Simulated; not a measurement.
# AlH₁₂Cl₃O₆: band-structure calculation (part 1 of 2)

System: AlH₁₂Cl₃O₆ (44 atoms in the cell).
Method: DFT PBEsol, scalar-relativistic, plane waves, PAW, no spin polarisation.

The structure derives from an entry of the Crystallography Open Database.

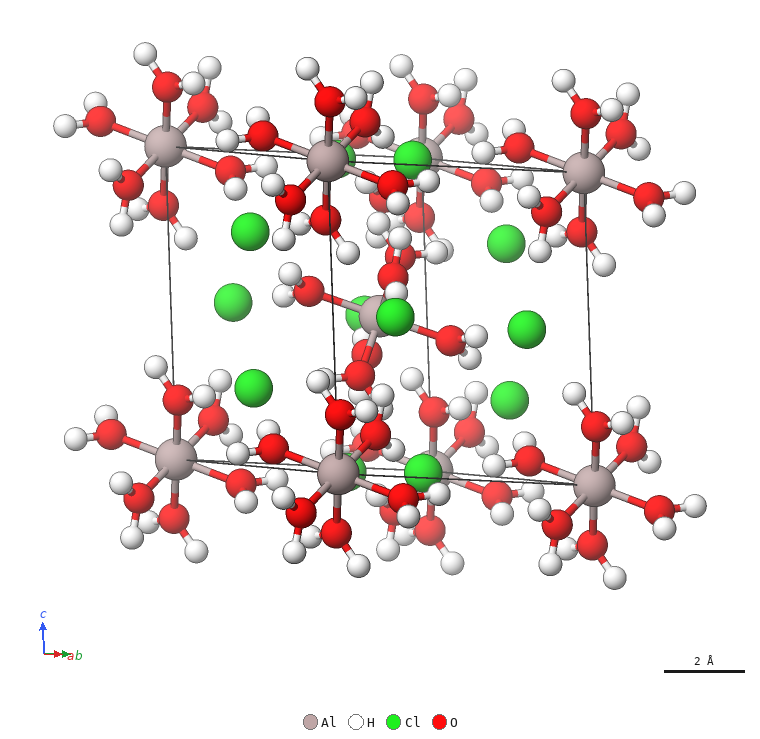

Fig. 1: The structure (ball-and-stick view of the cell of the calculation, seen at an oblique angle). An atom can appear more than once, as a periodic image.

**Input**
```yaml
crystal:
  lattice:
    - [5.7401775466, 3.3140930518, 4.2351913121]
    - [-5.7401775466, 3.3140930518, 4.2351913121]
    - [0.0, -6.6281861034, 4.2351913121]
  atoms:
    - { symbol: Al, position: [0.0, 0.0, 0.0] }
    - { symbol: Al, position: [0.5, 0.5, 0.5] }
    - { symbol: H, position: [0.2109428122, 0.2564114851, 0.955201679] }
    - { symbol: H, position: [0.955201679, 0.2109428122, 0.2564114851] }
    - { symbol: H, position: [0.2564114851, 0.955201679, 0.2109428122] }
    - { symbol: H, position: [0.544798321, 0.2435885149, 0.2890571878] }
    - { symbol: H, position: [0.2435885149, 0.2890571878, 0.544798321] }
    - { symbol: H, position: [0.2890571878, 0.544798321, 0.2435885149] }
    - { symbol: H, position: [0.7890571878, 0.7435885149, 0.044798321] }
    - { symbol: H, position: [0.044798321, 0.7890571878, 0.7435885149] }
    - { symbol: H, position: [0.7435885149, 0.044798321, 0.7890571878] }
    - { symbol: H, position: [0.455201679, 0.7564114851, 0.7109428122] }
    - { symbol: H, position: [0.7564114851, 0.7109428122, 0.455201679] }
    - { symbol: H, position: [0.7109428122, 0.455201679, 0.7564114851] }
    - { symbol: H, position: [0.2935597408, 0.0823322153, 0.8808303964] }
    - { symbol: H, position: [0.8808303964, 0.2935597408, 0.0823322153] }
    - { symbol: H, position: [0.0823322153, 0.8808303964, 0.2935597408] }
    - { symbol: H, position: [0.6191696036, 0.4176677847, 0.2064402592] }
    - { symbol: H, position: [0.4176677847, 0.2064402592, 0.6191696036] }
    - { symbol: H, position: [0.2064402592, 0.6191696036, 0.4176677847] }
    - { symbol: H, position: [0.7064402592, 0.9176677847, 0.1191696036] }
    - { symbol: H, position: [0.1191696036, 0.7064402592, 0.9176677847] }
    - { symbol: H, position: [0.9176677847, 0.1191696036, 0.7064402592] }
    - { symbol: H, position: [0.3808303964, 0.5823322153, 0.7935597408] }
    - { symbol: H, position: [0.5823322153, 0.7935597408, 0.3808303964] }
    - { symbol: H, position: [0.7935597408, 0.3808303964, 0.5823322153] }
    - { symbol: Cl, position: [0.5098842598, 0.9901157402, 0.25] }
    - { symbol: Cl, position: [0.25, 0.5098842598, 0.9901157402] }
    - { symbol: Cl, position: [0.9901157402, 0.25, 0.5098842598] }
    - { symbol: Cl, position: [0.4901157402, 0.0098842598, 0.75] }
    - { symbol: Cl, position: [0.75, 0.4901157402, 0.0098842598] }
    - { symbol: Cl, position: [0.0098842598, 0.75, 0.4901157402] }
    - { symbol: O, position: [0.192299636, 0.1289340385, 0.934420599] }
    - { symbol: O, position: [0.934420599, 0.192299636, 0.1289340385] }
    - { symbol: O, position: [0.1289340385, 0.934420599, 0.192299636] }
    - { symbol: O, position: [0.565579401, 0.3710659615, 0.307700364] }
    - { symbol: O, position: [0.3710659615, 0.307700364, 0.565579401] }
    - { symbol: O, position: [0.307700364, 0.565579401, 0.3710659615] }
    - { symbol: O, position: [0.807700364, 0.8710659615, 0.065579401] }
    - { symbol: O, position: [0.065579401, 0.807700364, 0.8710659615] }
    - { symbol: O, position: [0.8710659615, 0.065579401, 0.807700364] }
    - { symbol: O, position: [0.434420599, 0.6289340385, 0.692299636] }
    - { symbol: O, position: [0.6289340385, 0.692299636, 0.434420599] }
    - { symbol: O, position: [0.692299636, 0.434420599, 0.6289340385] }
basis:
  ecutwfc: 420
kpoints:
  mp_grid: { grid: [3, 3, 3] }
  band_path:
    path:
      - [[0.0, 0.0, 0.0], [0.5, 0.0, 0.0], [0.5, -0.5, 0.5], [0.43885244, -0.56114756, 0.43885244]]
      - [[0.43885244, 0.43885244, 0.43885244], [0.0, 0.0, 0.0], [0.5, -0.5, 0.0]]
    npoints: 10
hamiltonian:
  xc: pbesol
scf:
  occupations: { method: gaussian, width: 0.02 }
  n_extra_bands: 110
output:
  forces: true
  stress: true
  eigenvalues: true
  populations: true
  dos: { projected: true, de: 0.02, nscf_kmesh: { grid: [5, 5, 5] } }
  bader: false
```

Launch command:
```bash
dft run input.yaml --threads 8 --pin off --max-ram 22528MiB --backend cpu --events-out ev --progress --plain --runs-dir out
```

**The program's output**
```
scf.n_extra_bands = 110 over 72 filled bands (N_el = 144.0): the run solves 182 bands
Engine: dft, x86_64-unknown-linux-gnu
Pseudopotentials: kind: paw
Pseudopotential: Al, paw, valence charge 3, recommended cutoff 420 eV (normal), Al.paw
Pseudopotential: H, paw, valence charge 1, recommended cutoff 420 eV (normal), H.paw
Pseudopotential: Cl, paw, valence charge 7, recommended cutoff 420 eV (normal), Cl.paw
Pseudopotential: O, paw, valence charge 6, recommended cutoff 420 eV (normal), O.paw
Functional definition: PBEsol
  exchange = pbesol_x
  correlation = pbesol_c
Crystal: 44 atoms, lattice volume = 483.409 Å³
Basis set: ecut = 420 eV, 9417 PW (Γ), exchange–correlation on 108×108×108 points (8 copies of the dense FFT grid, shifted against one another)
Bands: 182, of which v1, the nominal top of the filled ones, is band 72 counted from 1 (71 counted from 0)
Symmetry: 12 space group operations
Space group: R-3c (ITA 167), of the structure as read, at distance tolerance 7.8e-5 Å
k-points: 6 of 27
Non-local potential: Al, projectors of the file, l = 0: 2, l = 1: 2, l = 2: 1
Non-local potential: H, projectors of the file, l = 0: 2, l = 1: 1
Non-local potential: Cl, projectors of the file, l = 0: 2, l = 1: 2, l = 2: 2
Non-local potential: O, projectors of the file, l = 0: 2, l = 1: 2, l = 2: 1
PAW form: soft (Blöchl's): semilocal exchange-correlation on the pseudo side does not see the compensation charge
PAW frozen core: Al, regenerated for the run's functional, and the local potential with it (the file was generated under x = pbe(κ = 0.804, μ = 0.2195149727645171), c = pbe(β = 0.06672455060314922))
PAW frozen core: Cl, regenerated for the run's functional, and the local potential with it (the file was generated under x = pbe(κ = 0.804, μ = 0.2195149727645171), c = pbe(β = 0.06672455060314922))
PAW frozen core: O, regenerated for the run's functional, and the local potential with it (the file was generated under x = pbe(κ = 0.804, μ = 0.2195149727645171), c = pbe(β = 0.06672455060314922))
PAW one-centre angular grid: Al, 110 points (default); XC on 64 Gauss nodes
PAW one-centre angular grid: H, 110 points (default); XC on 64 Gauss nodes
PAW one-centre angular grid: Cl, 110 points (default); XC on 64 Gauss nodes
PAW one-centre angular grid: O, 110 points (default); XC on 64 Gauss nodes
Initial density: superposition of atomic densities (neutral atoms: chi_scale 0, normalization atom), corrected by the library's trained network
Initial wavefunctions: pseudopotential atomic-orbital guess
Functional: x = pbesol(κ = 0.804, μ = 0.12345679012345678), c = pbesol(β = 0.046)
SCF iter   1: F=—  HF=-14544.447254 eV  |F-HF|=—  |Δ(HF+E_count)|=         —  Δρ=7.64e-3  dr2=2.38e-1  ethr=1.77e-3  ⟨swp⟩=6.0  Hψ=5524  notcnv=0  defer=273
preconditioner: auto → Resta (q_TF=auto, 2.230 Å⁻¹)  ε∞=1.9  [insulator: Δε(μ)=5.306 eV  Ē_g=20.891 eV  σ=0.020 eV  W_gap=1.00  n_scr=86 (ndim 8)  ℏωp=20.3 eV  f_vac=0.157  D(μ)=0.00/eV (n_scr^D=0)  ε∞_Penn≈1.9]
SCF iter   2: F=—  HF=-14544.376833 eV  |F-HF|=—  |Δ(HF+E_count)|=   7.04e-2  Δρ=2.91e-3  dr2=2.30e-2  ethr=1.65e-4  ⟨swp⟩=2.7  Hψ=1667  notcnv=0  defer=616
SCF iter   3: F=—  HF=-14544.375869 eV  |F-HF|=—  |Δ(HF+E_count)|=   9.64e-4  Δρ=1.19e-3  dr2=4.95e-3  ethr=1.60e-5  ⟨swp⟩=2.0  Hψ=844  notcnv=0  defer=616
SCF iter   4: F=—  HF=-14544.377650 eV  |F-HF|=—  |Δ(HF+E_count)|=   1.78e-3  Δρ=2.57e-4  dr2=3.91e-4  ethr=3.43e-6  ⟨swp⟩=2.2  Hψ=742  notcnv=0  defer=616
SCF iter   5: F=—  HF=-14544.378005 eV  |F-HF|=—  |Δ(HF+E_count)|=   3.54e-4  Δρ=4.74e-5  dr2=1.16e-5  ethr=2.71e-7  ⟨swp⟩=2.2  Hψ=900  notcnv=0  defer=616
SCF iter   6: F=—  HF=-14544.378913 eV  |F-HF|=—  |Δ(HF+E_count)|=   9.08e-4  Δρ=1.62e-5  dr2=1.15e-6  ethr=8.06e-9  ⟨swp⟩=3.0  Hψ=892  notcnv=0  defer=616
SCF iter   7: F=-14544.378913 eV  HF=-14544.378913 eV  |F-HF|=2.79e-8  |Δ(HF+E_count)|=   2.14e-7  Δρ=3.21e-6  dr2=3.95e-8  ethr=6.94e-11  ⟨swp⟩=13.2  Hψ=8345  notcnv=0
SCF 1 converged in 7 iterations: F = -14544.378913 eV  dr2 = 3.95e-8
  greatest PAW one-centre occupation: 0.903 electrons in one spin orbital (limit 2), on the Cl atom at site 31 (counted from 0), in its partial waves of l = 0
NSCF: frozen V_eff on 52 k-points
NSCF: frozen V_eff on 19 k-points
SCF converged after 7 iterations
Free energy (F): -14544.378913 eV
Harris-Foulkes:  -14544.378913 eV  (|F-HF|=2.79e-8)
Internal energy: -14544.378913 eV  (E = F + TS)
E sigma→0 (E₀):  -14544.378913 eV
Fermi energy:    2.325928 eV
--- Per-component energies (eV) ---
  E_band       = -1030.664535
  E_kinetic    = 3447.564441
  E_local      = -9119.723335  (includes V_loc(G=0)·N_el)
  E_nonlocal   = 814.469431
  E_hartree    = 3222.659065
  E_xc         = -1790.157468
  E_vxc        = -2169.922856  (∫ρ·V_xc dr)
  E_paw        = -6612.504940  (= ΣΔE_a)
  E_vpaw       = -448.375267  (= ΣTr[D̂ρ^β])
  E_aug_tail   = 0.005330  (compensation charges beyond the density's cutoff)
  E_ewald      = -4507.623763
  E_core_change = 0.932326  (= ΣΔE_core)
  E_smearing   = -0.000000  (= −TS)
  E_closure    = 0.000000  (closes the sum)
  Σ components = -14544.378913   (vs F -14544.378913, Δ=0.00e0)
--- Forces (eV/Å), atoms counted from 1 ---
  atom   1  Al    -0.00000000     0.00000000     0.00000000
  atom   2  Al     0.00000000    -0.00000000    -0.00000000
  atom   3  H     -0.00025189    -0.00065969    -0.00093402
  atom   4  H      0.00069725     0.00011170    -0.00093402
  atom   5  H     -0.00044536     0.00054799    -0.00093402
  atom   6  H     -0.00044536    -0.00054799     0.00093402
  atom   7  H     -0.00025189     0.00065969     0.00093402
  atom   8  H      0.00069725    -0.00011170     0.00093402
  atom   9  H      0.00025189     0.00065969     0.00093402
  atom  10  H     -0.00069725    -0.00011170     0.00093402
  atom  11  H      0.00044536    -0.00054799     0.00093402
  atom  12  H      0.00044536     0.00054799    -0.00093402
  atom  13  H      0.00025189    -0.00065969    -0.00093402
  atom  14  H     -0.00069725     0.00011170    -0.00093402
  atom  15  H      0.00010899    -0.00063824    -0.00000541
  atom  16  H      0.00049824     0.00041351    -0.00000541
  atom  17  H     -0.00060723     0.00022474    -0.00000541
  atom  18  H     -0.00060723    -0.00022474     0.00000541
  atom  19  H      0.00010899     0.00063824     0.00000541
  atom  20  H      0.00049824    -0.00041351     0.00000541
  atom  21  H     -0.00010899     0.00063824     0.00000541
  atom  22  H     -0.00049824    -0.00041351     0.00000541
  atom  23  H      0.00060723    -0.00022474     0.00000541
  atom  24  H      0.00060723     0.00022474    -0.00000541
  atom  25  H     -0.00010899    -0.00063824    -0.00000541
  atom  26  H     -0.00049824     0.00041351    -0.00000541
  atom  27  Cl    -0.00026270    -0.00000000     0.00000000
  atom  28  Cl     0.00013135    -0.00022751     0.00000000
  atom  29  Cl     0.00013135     0.00022751    -0.00000000
  atom  30  Cl     0.00026270     0.00000000    -0.00000000
  atom  31  Cl    -0.00013135     0.00022751    -0.00000000
  atom  32  Cl    -0.00013135    -0.00022751     0.00000000
  atom  33  O     -0.00001590     0.00085198     0.00074772
  atom  34  O     -0.00072988    -0.00043976     0.00074772
  atom  35  O      0.00074578    -0.00041221     0.00074772
  atom  36  O      0.00074578     0.00041221    -0.00074772
  atom  37  O     -0.00001590    -0.00085198    -0.00074772
  atom  38  O     -0.00072988     0.00043976    -0.00074772
  atom  39  O      0.00001590    -0.00085198    -0.00074772
  atom  40  O      0.00072988     0.00043976    -0.00074772
  atom  41  O     -0.00074578     0.00041221    -0.00074772
  atom  42  O     -0.00074578    -0.00041221     0.00074772
  atom  43  O      0.00001590     0.00085198     0.00074772
  atom  44  O      0.00072988    -0.00043976     0.00074772
  max |Σ_I F_I| component: 4.66e-18 eV/Å
--- Stress (GPa, compression-positive) ---
       -0.020038      -0.000000      -0.000000
       -0.000000      -0.020038       0.000000
       -0.000000       0.000000       0.046860
  P = ⅓ Tr σ = 0.0023 GPa (0.023 kbar)
--- Band table (eV; the first three rows and the last of 6) ---
```

Time and hardware: the PBEsol single point behind this (44 atoms in its input) took 63 s (wall time) on 8 threads of Intel Xeon at 2.5 GHz (Skylake/Cascade Lake), with a peak memory of 4.4 GiB. The host was shared, and the program was a development build.
